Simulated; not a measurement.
## A series of single points on CoSi

System: CoSi (P1, 8 atoms in the cell).
Method: DFT PBEsol, scalar-relativistic, plane waves, PAW, no spin polarisation.

The 7 runs differ only in the geometry, by a shift of atoms along one path in a fixed cell. The shift s is measured from run 4: Co1 moves along the Cartesian direction (0.34, −0.47, −0.81). The structure derives from an entry of the Crystallography Open Database.

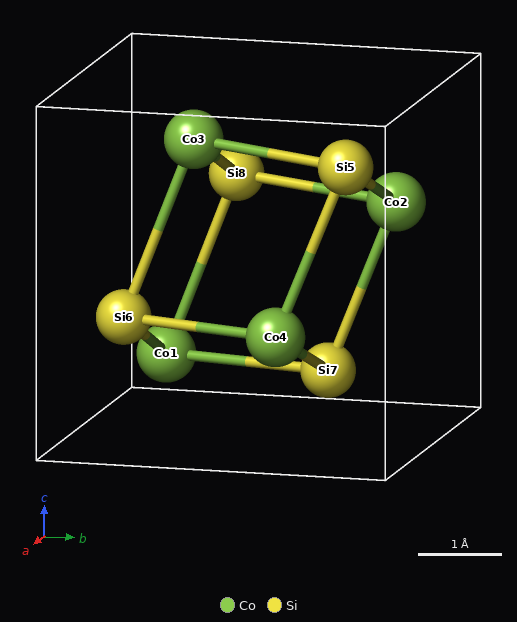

Figure 1. The structure of run 4 (ball-and-stick view of the cell of the calculation, seen slightly off an axis; atoms are numbered from 1 in the order of the input). An atom can appear more than once, as a periodic image.

**Input of run 4**
```yaml
crystal:
  lattice:
    - [4.3858255225, 0.0, 0.0]
    - [0.0, 4.3858255225, 0.0]
    - [0.0, 0.0, 4.3858255225]
  atoms:
    - { symbol: Co, position: [0.1495126362, 0.1402463102, 0.1363783483] }
    - { symbol: Co, position: [0.3543553257, 0.8543553257, 0.6456446743] }
    - { symbol: Co, position: [0.6456446743, 0.3543553257, 0.8543553257] }
    - { symbol: Co, position: [0.8543553257, 0.6456446743, 0.3543553257] }
    - { symbol: Si, position: [0.8433288496, 0.8433288496, 0.8433288496] }
    - { symbol: Si, position: [0.6566711504, 0.1566711504, 0.3433288496] }
    - { symbol: Si, position: [0.3433288496, 0.6566711504, 0.1566711504] }
    - { symbol: Si, position: [0.1566711504, 0.3433288496, 0.6566711504] }
basis:
  ecutwfc: 420
kpoints:
  mp_grid: { grid: [10, 10, 10] }
hamiltonian:
  xc: pbesol
scf:
  occupations: { method: gaussian, width: 0.15 }
output:
  forces: true
  stress: true
  eigenvalues: true
```

Command:
```bash
dft run input.yaml --threads 2 --pin off --max-ram 5120MiB --backend cpu --events-out ev --progress --plain --runs-dir out
```

Lattice vectors (Å) and fractional positions of run 4:
```
   4.385826    0.000000    0.000000
   0.000000    4.385826    0.000000
   0.000000    0.000000    4.385826
Co  0.149513  0.140246  0.136378
Co  0.354355  0.854355  0.645645
Co  0.645645  0.354355  0.854355
Co  0.854355  0.645645  0.354355
Si  0.843329  0.843329  0.843329
Si  0.656671  0.156671  0.343329
Si  0.343329  0.656671  0.156671
Si  0.156671  0.343329  0.656671
```

Run 5 differs from it as follows:
```diff
-    - { symbol: Co, position: [0.1495126362, 0.1402463102, 0.1363783483] }
+    - { symbol: Co, position: [0.153380598, 0.1348479461, 0.1271120224] }
```

**Results, with one run withheld**

```tsv
run	shift s of Co1 (Å)	free energy per atom, from the lowest run given (meV)	pressure (GPa)	force along the path (eV/Å)
1	−0.2500	31.65	1.17	2.756
2	−0.1500	6.23	0.17	1.333
3	−0.1000	0.01	−0.02	0.661
4	0.0000	0.00	0.19	−0.658
5	0.0500	?	?	?
6	0.1000	16.59	1.20	−2.008
7	0.1250	23.41	1.57	−2.358
```

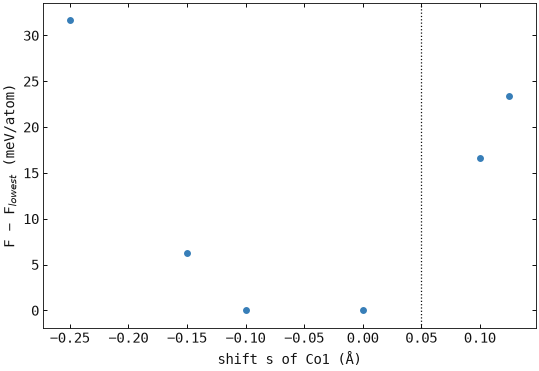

Figure 2. Free energy per atom of the runs given; the dotted line marks run 5.

Estimate the energy of run 5 from the others.

A cubic polynomial in the coordinate, fitted to the 6 runs given, misses them by at most 0.05 meV per atom. With x = s + 0.0458, it reads F = −2.0967 + 7.3209 x + 836.95 x² − 39.339 x³ (meV per atom). At run 5 it gives 6.25 meV per atom, and the run itself gives 6.19. The slope of the fit gives a force −dF/ds of −1.333 eV/Å along the path (summed over the atoms that move), and the printed forces give −1.325 eV/Å. The fit has its minimum at s = −0.0502 Å.

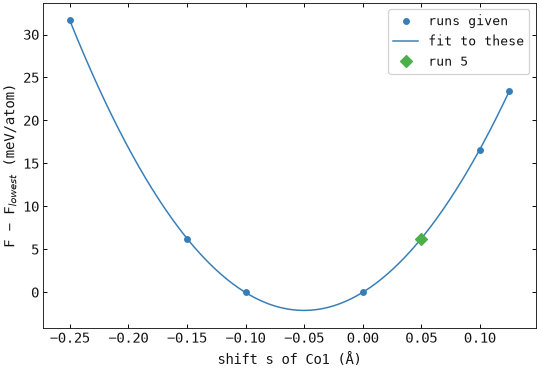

Figure 3. The fit and the withheld run.

**Output, shortened to warnings, some set-up lines, iterations and results (run 5)**
```
Basis set: ecut = 420 eV, 1647 PW (Γ), exchange–correlation on 60×60×60 points (8 copies of the dense FFT grid, shifted against one another)
Symmetry: 1 space group operations
k-points: 504 of 1000 (time reversal used)
Initial density: superposition of atomic densities (neutral atoms: chi_scale 0, normalization atom), corrected by the library's trained network
[...]
SCF iter   1: F=—  HF=-22863.735184 eV  |F-HF|=—  |Δ(HF+E_count)|=         —  Δρ=1.59e-2  dr2=9.47e-2  ethr=1.77e-3  ⟨swp⟩=6.9  Hψ=100516  notcnv=0  defer=16
SCF iter   2: F=—  HF=-22863.716628 eV  |F-HF|=—  |Δ(HF+E_count)|=   1.86e-2  Δρ=4.98e-3  dr2=8.97e-3  ethr=1.13e-4  ⟨swp⟩=2.9  Hψ=44710  notcnv=0  defer=78
SCF iter   3: F=—  HF=-22863.715241 eV  |F-HF|=—  |Δ(HF+E_count)|=   1.39e-3  Δρ=8.20e-4  dr2=1.55e-4  ethr=1.07e-5  ⟨swp⟩=2.0  Hψ=31162  notcnv=0  defer=78
SCF iter   4: F=—  HF=-22863.715230 eV  |F-HF|=—  |Δ(HF+E_count)|=   1.16e-5  Δρ=1.88e-4  dr2=1.04e-5  ethr=1.85e-7  ⟨swp⟩=2.2  Hψ=40963  notcnv=0  defer=78
SCF iter   5: F=—  HF=-22863.715317 eV  |F-HF|=—  |Δ(HF+E_count)|=   8.70e-5  Δρ=1.36e-4  dr2=1.15e-5  ethr=1.24e-8  ⟨swp⟩=2.0  Hψ=45597  notcnv=0  defer=78
SCF iter   6: F=—  HF=-22863.715315 eV  |F-HF|=—  |Δ(HF+E_count)|=   1.34e-6  Δρ=4.42e-5  dr2=1.61e-6  ethr=1.24e-8  ⟨swp⟩=1.2  Hψ=25351  notcnv=0  defer=78
SCF iter   7: F=-22863.715315 eV  HF=-22863.715315 eV  |F-HF|=3.09e-8  |Δ(HF+E_count)|=   1.48e-7  Δρ=1.36e-5  dr2=7.71e-8  ethr=1.19e-10  ⟨swp⟩=8.1  Hψ=118395  notcnv=0
SCF 1 converged in 7 iterations: F = -22863.715315 eV  dr2 = 7.71e-8
SCF converged after 7 iterations
Free energy (F): -22863.715315 eV
Harris-Foulkes:  -22863.715315 eV  (|F-HF|=3.09e-8)
Internal energy: -22863.698797 eV  (E = F + TS)
E sigma→0 (E₀):  -22863.707056 eV
Entropy (-TS):   -0.016518 eV (-2.065 meV/atom)
Fermi energy:    17.233495 eV
--- Per-component energies (eV) ---
  E_band       = -905.919464
  E_kinetic    = 2019.023139
  E_local      = -14071.914663  (includes V_loc(G=0)·N_el)
  E_nonlocal   = 1930.022180
  E_hartree    = 6109.833300
  E_xc         = -866.229036
  E_vxc        = -1027.377546  (∫ρ·V_xc dr)
  E_paw        = -7934.838713  (= ΣΔE_a)
  E_vpaw       = -1975.375862  (= ΣTr[D̂ρ^β])
  E_aug_tail   = 0.000193  (compensation charges beyond the density's cutoff)
  E_ewald      = -10050.475115
  E_core_change = 0.879920  (= ΣΔE_core)
  E_smearing   = -0.016518  (= −TS)
  E_closure    = -0.000000  (closes the sum)
  Σ components = -22863.715315   (vs F -22863.715315, Δ=0.00e0)
--- Forces (eV/Å), atoms counted from 1 ---
  atom   1  Co    -0.45792928     0.61548614     1.08004026
  atom   2  Co     0.12567471    -0.09073234    -0.26120760
  atom   3  Co     0.05597043     0.01115365    -0.06147393
  atom   4  Co     0.09521270    -0.13517518    -0.05021690
  atom   5  Si    -0.17803853    -0.15963816    -0.15998116
  atom   6  Si     0.19471710    -0.04833039    -0.15690610
  atom   7  Si     0.12854157    -0.23065956    -0.04805321
  atom   8  Si     0.03585487     0.03788477    -0.34221398
  max |Σ_I F_I| component: 1.26e-5 eV/Å
--- Stress (GPa, compression-positive) ---
        0.266806      -0.126586       0.504340
       -0.126586       0.579527      -0.202806
        0.504340      -0.202806       0.949185
  P = ⅓ Tr σ = 0.5985 GPa (5.985 kbar)
```

Notes: The run has no spin polarisation, so a magnetic state may lie lower.

Run times: 7 timed runs behind this (PBEsol single point; inputs of 8 atoms) needed 34 to 36 s of wall time each (median 36 s), on 2 threads of AMD EPYC 9R45 (Zen 5). The hosts were shared, so the times are rough. The program was a development build.
